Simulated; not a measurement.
# Single-point calculation of Al

- system: Al (slab, 12 atoms in the cell)
- method: DFT, PBEsol, plane waves, PAW, no spin polarisation

The structure derives from an entry of the Crystallography Open Database. Figures and captions count atoms from 1; the log counts them from 0 in places.

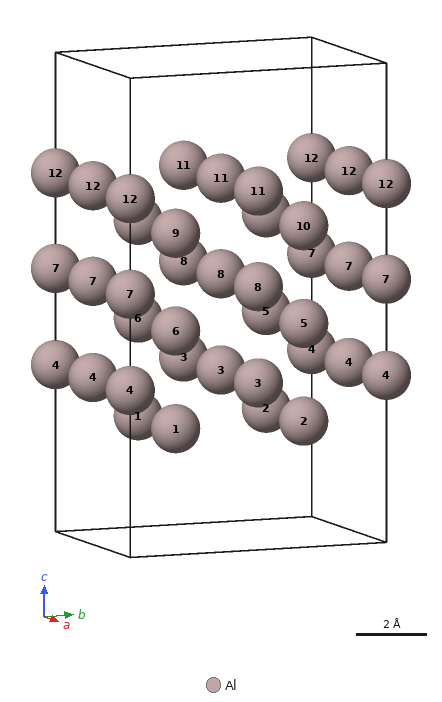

The structure (spheres-only view of the 2 × 1 repeat of the cell, with the vacuum cut short, seen slightly off an axis; atoms are numbered from 1 in the order of the input). An atom can appear more than once, as a periodic image.

## The input
```yaml
crystal:
  lattice:
    - [2.8394270055, 0.0, 0.0]
    - [0.0, 8.0311123612, 0.0]
    - [0.0, 0.0, 22.0985675138]
  atoms:
    - { symbol: Al, position: [0.5, 0.25, 0.3393885145] }
    - { symbol: Al, position: [0.5, 0.75, 0.3393885145] }
    - { symbol: Al, position: [0.0, 0.5, 0.4036331087] }
    - { symbol: Al, position: [0.0, 0.0, 0.4036331087] }
    - { symbol: Al, position: [0.5, 0.75, 0.4688313085] }
    - { symbol: Al, position: [0.5, 0.25, 0.4688313085] }
    - { symbol: Al, position: [0.0, 0.0, 0.5310909615] }
    - { symbol: Al, position: [0.0, 0.5, 0.5310909615] }
    - { symbol: Al, position: [0.5, 0.25, 0.5983163158] }
    - { symbol: Al, position: [0.5, 0.75, 0.5983163158] }
    - { symbol: Al, position: [0.0, 0.5, 0.6577209251] }
    - { symbol: Al, position: [0.0, 0.0, 0.6577209251] }
basis:
  ecutwfc: 420
kpoints:
  mp_grid: { grid: [12, 5, 1] }
hamiltonian:
  xc: pbesol
scf:
  occupations: { method: gaussian, width: 0.1 }
  n_extra_bands: 32
output:
  forces: true
  eigenvalues: true
efield:
  axis: 3
  dipole_correction: true
  ramp_width: 0.04
```

Command:
```bash
dft run input.yaml --threads 2 --pin off --max-ram 5120MiB --backend cpu --events-out ev --progress --plain --runs-dir out
```

## Output
```
scf.n_extra_bands = 32 over 18 filled bands (N_el = 36.0): the run solves 50 bands
Engine: dft, x86_64-unknown-linux-gnu
Pseudopotentials: kind: paw
Pseudopotential: Al, paw, valence charge 3, recommended cutoff 420 eV (normal), Al.paw
Functional definition: PBEsol
  exchange = pbesol_x
  correlation = pbesol_c
Crystal: 12 atoms, lattice volume = 503.930 Å³
Basis set: ecut = 420 eV, 9931 PW (Γ), exchange–correlation on 40×108×300 points (8 copies of the dense FFT grid, shifted against one another)
Bands: 50, of which v1, the nominal top of the filled ones, is band 18 counted from 1 (17 counted from 0)
Symmetry: 8 space group operations
Space group: Pmm2 (ITA 25), of the structure as read, at distance tolerance 8.0e-5 Å
k-points: 21 of 60
Non-local potential: Al, projectors of the file, l = 0: 2, l = 1: 2, l = 2: 1
PAW form: soft (Blöchl's): semilocal exchange-correlation on the pseudo side does not see the compensation charge
PAW frozen core: Al, regenerated for the run's functional, and the local potential with it (the file was generated under x = pbe(κ = 0.804, μ = 0.2195149727645171), c = pbe(β = 0.06672455060314922))
PAW one-centre angular grid: Al, 110 points (default); XC on 64 Gauss nodes
Initial density: superposition of atomic densities (neutral atoms: chi_scale 0, normalization atom), corrected by the library's trained network
Initial wavefunctions: pseudopotential atomic-orbital guess
Functional: x = pbesol(κ = 0.804, μ = 0.12345679012345678), c = pbesol(β = 0.046)
SCF iter   1: F=—  HF=-6291.192785 eV  |F-HF|=—  |Δ(HF+E_count)|=         —  Δρ=1.31e-3  dr2=2.39e-2  ethr=1.77e-3  p=-0.001 e·Å  D=-2.90e-4 V/Å  ΔV_dip=0.01 eV  dr2_dipole=2.48e-4  V_vac-E_F(+/−)=3.98/3.98 eV  ⟨swp⟩=8.2  Hψ=6225  notcnv=0  defer=198
efield: sawtooth ramp at fractional position 0.9786 (placed from the atoms, in the widest stretch of the axis that holds none; the zero of the levels goes with the place), width 0.0400; the density the first Hamiltonian is built on has a dipole p = -0.001 e·Å; the dipole correction subtracts the counter field D = -2.90e-4 V/Å, which shifts the + side's vacuum level by +0.01 eV against the − side's; the planar-averaged density in the ramp window peaks in size at 3.2e-5 e/Å³
preconditioner: auto → LDOS  [metal: Δε(μ)=0.008 eV  Ē_g=8.671 eV  σ=0.100 eV  W_gap=0.04  n_scr=44 (ndim 8)  ℏωp=9.9 eV  f_vac=0.476  D(μ)=4.82/eV (n_scr^D=22)  β→1.0]
SCF iter   2: F=—  HF=-6291.193608 eV  |F-HF|=—  |Δ(HF+E_count)|=   8.23e-4  Δρ=2.82e-4  dr2=9.01e-4  ethr=6.64e-5  p=-0.000 e·Å  D=-6.87e-6 V/Å  ΔV_dip=0.00 eV  dr2_dipole=1.17e-9  V_vac-E_F(+/−)=3.97/3.97 eV  ⟨swp⟩=2.5  Hψ=1553  notcnv=0  defer=336
SCF iter   3: F=—  HF=-6291.193797 eV  |F-HF|=—  |Δ(HF+E_count)|=   1.89e-4  Δρ=1.01e-4  dr2=2.02e-4  ethr=2.50e-6  p=0.001 e·Å  D=2.15e-4 V/Å  ΔV_dip=-0.00 eV  dr2_dipole=1.39e-5  V_vac-E_F(+/−)=3.97/3.97 eV  ⟨swp⟩=2.0  Hψ=892  notcnv=0  defer=336
SCF iter   4: F=—  HF=-6291.193780 eV  |F-HF|=—  |Δ(HF+E_count)|=   1.68e-5  Δρ=2.74e-5  dr2=1.39e-5  ethr=5.61e-7  p=0.000 e·Å  D=1.74e-4 V/Å  ΔV_dip=-0.00 eV  dr2_dipole=6.01e-7  V_vac-E_F(+/−)=3.97/3.97 eV  ⟨swp⟩=2.1  Hψ=893  notcnv=0  defer=336
SCF iter   5: F=—  HF=-6291.193910 eV  |F-HF|=—  |Δ(HF+E_count)|=   1.30e-4  Δρ=5.51e-6  dr2=3.27e-7  ethr=3.87e-8  p=0.001 e·Å  D=1.95e-4 V/Å  ΔV_dip=-0.00 eV  dr2_dipole=1.07e-9  V_vac-E_F(+/−)=3.97/3.97 eV  ⟨swp⟩=2.3  Hψ=951  notcnv=0  defer=336
SCF iter   6: F=-6291.193910 eV  HF=-6291.193910 eV  |F-HF|=8.11e-9  |Δ(HF+E_count)|=   2.24e-7  Δρ=1.19e-6  dr2=2.24e-8  ethr=2.78e-10  p=0.001 e·Å  D=1.99e-4 V/Å  ΔV_dip=-0.00 eV  dr2_dipole=2.98e-10  V_vac-E_F(+/−)=3.97/3.97 eV  ⟨swp⟩=30.9  Hψ=9577  notcnv=0
the search or the solves at the SCF's close seem to have found levels that the self-consistency loop had missed (the run counts 1). By its estimate they hold under 1e-12 electrons; where the run keeps them, the occupations were computed again with them
SCF 1 converged in 6 iterations: F = -6291.193910 eV  dr2 = 2.24e-8
  greatest PAW one-centre occupation: 0.487 electrons in one spin orbital (limit 2), on the Al atom at site 1 (counted from 0), in its partial waves of l = 0
SCF converged after 6 iterations
Free energy (F): -6291.193910 eV
Harris-Foulkes:  -6291.193910 eV  (|F-HF|=8.11e-9)
Internal energy: -6291.170114 eV  (E = F + TS)
E sigma→0 (E₀):  -6291.182012 eV
Entropy (-TS):   -0.023796 eV (-1.983 meV/atom)
Fermi energy:    0.770618 eV
Dipole field:    D = 0.000185 V/Å  (p = 0.000514 e·Å, saw-weighted, corrected)
Work function:   Φ+ = 3.9667 eV   Φ− = 3.9707 eV
Levels:          The Fermi level and band energies are counted from a zero that moves with the ramp; work functions are not
--- Per-component energies (eV) ---
  E_band       = -124.855985
  E_kinetic    = 263.173403
  E_local      = -6957.860479  (includes V_loc(G=0)·N_el)
  E_nonlocal   = 126.594834
  E_hartree    = 3413.370152
  E_xc         = -465.505599
  E_vxc        = -340.203741  (∫ρ·V_xc dr)
  E_paw        = -5456.349094  (= ΣΔE_a)
  E_vpaw       = -43.297039  (= ΣTr[D̂ρ^β])
  E_aug_tail   = -0.000029  (compensation charges beyond the density's cutoff)
  E_efield     = 0.000000  (sawtooth field / dipole correction)
  E_vefield    = -0.000187  (∫n·V_field dr)
  E_ewald      = 2785.177029
  E_core_change = 0.229668  (= ΣΔE_core)
  E_smearing   = -0.023796  (= −TS)
  E_closure    = 0.000000  (closes the sum)
  Σ components = -6291.193910   (vs F -6291.193910, Δ=0.00e0)
--- Forces (eV/Å), atoms counted from 1 ---
  atom   1  Al     0.00000000     0.00000000     0.22327851
  atom   2  Al     0.00000000     0.00000000     0.22327851
  atom   3  Al     0.00000000     0.00000000    -0.22267757
  atom   4  Al    -0.00000000     0.00000000    -0.22267757
  atom   5  Al    -0.00000000    -0.00000000    -0.00367966
  atom   6  Al    -0.00000000    -0.00000000    -0.00367966
  atom   7  Al     0.00000000     0.00000000     0.01897411
  atom   8  Al     0.00000000     0.00000000     0.01897411
  atom   9  Al     0.00000000     0.00000000    -0.00755512
  atom  10  Al     0.00000000     0.00000000    -0.00755512
  atom  11  Al     0.00000000     0.00000000    -0.00834588
  atom  12  Al    -0.00000000     0.00000000    -0.00834588
  max |Σ_I F_I| component: 1.12e-5 eV/Å
--- Band table (eV; the first three rows and the last of 21) ---
  k-point 0: bands = ["-10.1278", "-8.8521", "-7.8972", "-7.8402", "-6.8846", "-6.6493", "-6.6029", "-4.6747", "-4.6206", "-4.4070", "-2.2571", "-2.2186", "-1.9214", "-1.8702", "-0.6897", "-0.4514", "0.4491", "0.4642", "0.4945", "0.8592", "1.1704", "2.9869", "3.0614", "3.1675", "3.1754", "3.7334", "4.6101", "4.6431", "5.4091", "5.4123", "5.4306", "6.3976", "6.4739", "6.5463", "6.7397", "6.8901", "6.8973", "7.0806", "7.0920", "7.7020", "7.8482", "8.4086", "8.6267", "8.6428", "8.6642", "8.6901", "8.7356", "8.7562", "9.2224", "9.2319"]
  k-point 1: bands = ["-10.0364", "-8.7620", "-8.6753", "-7.4373", "-6.8586", "-6.7976", "-5.8371", "-5.2339", "-4.3328", "-3.8245", "-2.9502", "-2.8240", "-1.9475", "-1.6218", "-1.5779", "0.0055", "0.0678", "0.7842", "0.8062", "1.0181", "2.0315", "2.6977", "2.7798", "3.2100", "3.7517", "4.0523", "4.7026", "4.8070", "4.8873", "5.5456", "6.0436", "6.1446", "6.2663", "6.3266", "6.4878", "6.8166", "6.8690", "7.0346", "7.7357", "7.9013", "7.9246", "7.9696", "7.9906", "8.0928", "8.1231", "8.1251", "8.2696", "9.0504", "9.1643", "9.3472"]
  k-point 2: bands = ["-9.7629", "-9.3084", "-8.4925", "-8.0460", "-6.5390", "-6.1239", "-5.7250", "-4.4717", "-4.4197", "-4.0019", "-3.7034", "-3.1566", "-2.4105", "-1.6169", "-1.3998", "-1.2319", "0.4218", "0.9080", "1.1199", "1.4653", "2.6968", "3.1624", "3.3244", "3.6945", "3.9708", "4.1691", "4.7891", "4.9796", "5.0779", "5.2182", "5.4365", "5.7672", "5.9336", "6.0141", "6.3725", "6.7418", "7.0186", "7.0386", "7.0473", "7.2767", "7.4319", "7.6457", "7.9296", "8.1534", "8.3226", "8.3575", "8.5331", "8.8844", "8.9073", "9.0755"]
  k-point 20: bands = ["-5.2934", "-5.2653", "-4.8537", "-4.8267", "-4.0685", "-4.0391", "-3.6380", "-3.6104", "-2.1570", "-2.1346", "-1.7749", "-1.7564", "-1.3567", "-1.3234", "-0.1216", "-0.1046", "-0.1022", "-0.0455", "0.4597", "0.4606", "0.7918", "0.8097", "1.1278", "1.1811", "1.9105", "1.9383", "2.7617", "2.7926", "2.9621", "2.9754", "3.0635", "3.1104", "4.7683", "4.8310", "5.3370", "5.3719", "5.6127", "5.6291", "5.7811", "5.8201", "6.8401", "6.8944", "7.5080", "7.5358", "7.6313", "7.6939", "7.9514", "7.9678", "8.1923", "8.2058"]
```

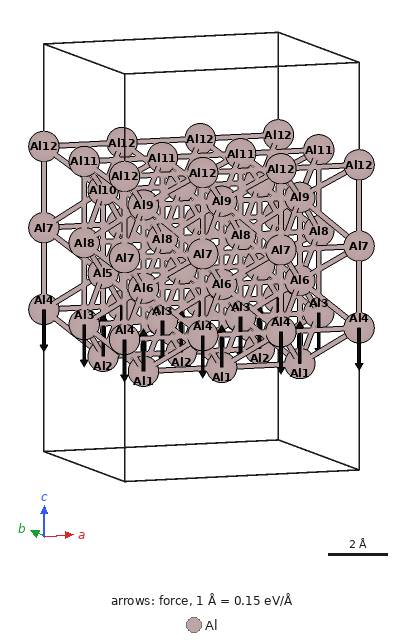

Forces on the atoms as black arrows (ball-and-stick view of the 3 × 1 repeat of the cell, with the vacuum cut short, seen slightly off an axis; atoms are numbered from 1 in the order of the input); the smallest are left out. The largest act on Al1, Al2, Al3, Al4 (0.22 eV/Å). The geometry is not a stationary point of this energy.

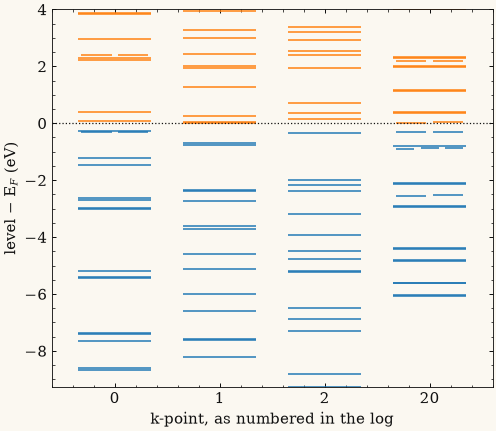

Kohn–Sham levels near the Fermi level (dotted) at the few k-points that the log prints; levels within 0.02 eV of each other stand side by side. The system is metallic on the full mesh.

## Results in brief

```csv
quantity,value
outcome,converged
electrons treated,36
free energy,−6291.1939 eV
Fermi energy,0.771 eV
gap on the k-point mesh,none (metallic)
largest force (length of the vector),0.223 eV/Å
hardware,"2 threads of Intel Xeon @ 2.90GHz (Ice Lake), 192 GiB of memory available, shared host"
wall time,25 s (CPU time 50 s)
peak memory,0.95 GiB
```

Settings noted for this run: scf.n_extra_bands set to 32.
